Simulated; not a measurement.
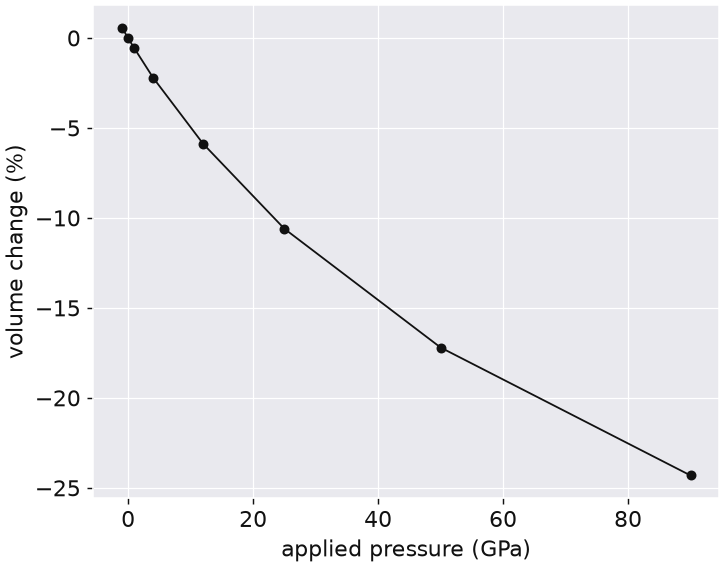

Plotted: volume change against applied pressure.

Calculation: volume, enthalpy and cell of a crystal along a series of hydrostatic pressures at zero temperature, keeping its symmetry; changes are against the given cell; the k mesh follows the cell and the gap; plane waves with PAW datasets, Γ-centred k mesh. Level: PBEsol, no spin polarisation.

For which of these solids was it computed?
A. I, Cmce (No. 64), 39.6 Å³/atom
B. YRh₂, Fd-3m (No. 227), 17.2 Å³/atom
C. Ca₂Bi, I4/mmm (No. 139), 32.1 Å³/atom

Answer. B, YRh₂: volume change from −24.30 % to 0.59 %. The others give: Ca₂Bi, volume change from −41.07 % to 3.24 %; I, volume change from −55.85 % to 0.00 %.

For I, limits of the calculation: a crossing between the sampled k points may be missed; far from the equilibrium volume; narrow smearing for a metal; structure snapped to symmetry.

For YRh₂, limits of the calculation: far from the equilibrium volume.

Time and hardware: 22 timed runs behind this (inputs of 4 to 6 atoms) took 4.8 s to 4.8 min of wall time each (median 1.9 min), on one thread of various AMD EPYC and Intel Xeon processors. The hosts were shared, and the program was a development build.
